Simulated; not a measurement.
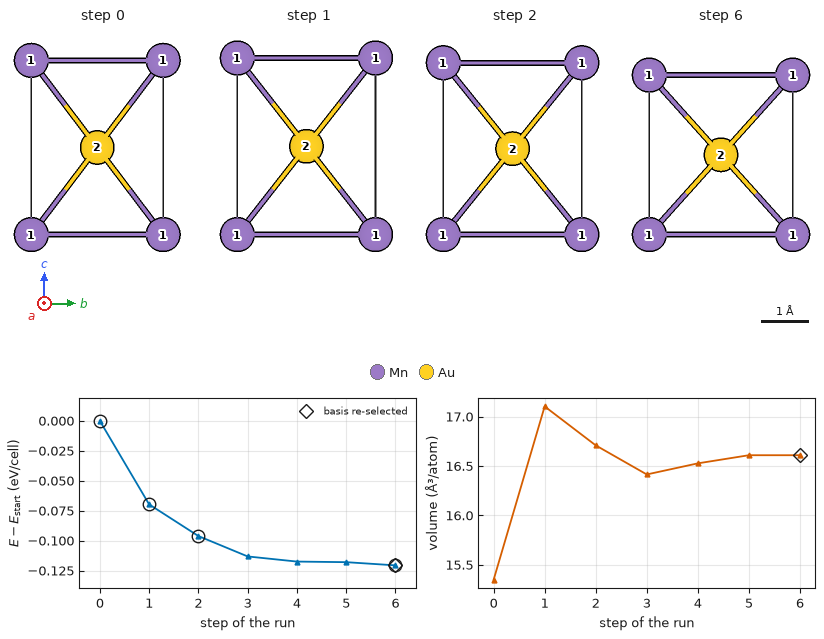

Frames of a relaxation of solid MnAu (a generated structure, set up in P4/mmm) (coarse preliminary run), marked on the history of the run. Style: ball-and-stick. Shown: the cell of the calculation, along the a axis.

Case: Zr → Mn on all its sites, cell and atoms relaxed.

These are results of DFT PBE, scalar-relativistic, plane waves, PAW, not measurements. Set-up: plane-wave cutoff 420 eV; k-point mesh 8 × 8 × 6; occupations gaussian; smearing width 0.1 eV; collinear spin; cell and atoms relaxed; force threshold 0.05 eV/Å; at most 60 steps.

Q: What happens along the run?

A: The energy falls by 0.121 eV per cell of the calculation in 5 accepted moves (6 points after the start). All forces vanish by symmetry, so only the cell relaxes. Pressure: 9.84 GPa at the start and 0.17 GPa at the end. At 1 point the geometry stayed and the basis and grid were re-selected for the new cell (energy shift of 2.7 meV per cell of the calculation at most each time). The atoms keep their places relative to the cell (all moves are under 0.005 Å). The volume changes by +8.2 %, with a = b 2.853 → 3.102 Å (+8.7 %), c 3.770 → 3.452 Å (−8.4 %). Near-neighbour distances that change, for instance: Mn1–Mn1 2.853 → 3.102 Å, Au2–Au2 2.853 → 3.102 Å, Mn1–Au2 2.761 → 2.791 Å. The space group stays P4/mmm (No. 123). Energy changes below include the shifts from bases selected anew. From step 0 to 1: volume +11.4 %, energy −69.7 meV per cell of the calculation. From step 1 to 2: volume −2.3 %, energy −26.4 meV per cell of the calculation. From step 2 to 6: volume −0.6 %, energy −24.5 meV per cell of the calculation.

```json
{"step": "0", "E − E(0), meV/atom": "0.00", "pressure, GPa": "9.84", "volume, Å³/atom": "15.349", "note": ""}
{"step": "1", "E − E(0), meV/atom": "-34.83", "pressure, GPa": "-3.61", "volume, Å³/atom": "17.104", "note": ""}
{"step": "2", "E − E(0), meV/atom": "-48.04", "pressure, GPa": "-1.06", "volume, Å³/atom": "16.710", "note": ""}
{"step": "3", "E − E(0), meV/atom": "-56.56", "pressure, GPa": "1.55", "volume, Å³/atom": "16.416", "note": ""}
{"step": "4", "E − E(0), meV/atom": "-58.70", "pressure, GPa": "0.64", "volume, Å³/atom": "16.528", "note": ""}
{"step": "5", "E − E(0), meV/atom": "-58.95", "pressure, GPa": "0.01", "volume, Å³/atom": "16.610", "note": ""}
{"step": "6", "E − E(0), meV/atom": "-60.27", "pressure, GPa": "0.17", "volume, Å³/atom": "16.610", "note": "same geometry, new basis"}
```

Cost: the PBE cell relaxation behind this (2 atoms in its input) needed 20 s (wall time) on one thread (processor not recorded). Launch command: `dft run input.yaml --threads 1 --pin off --max-ram 1331MiB --backend cpu --events-out ev --progress --plain --runs-dir out`. The program was a development build.
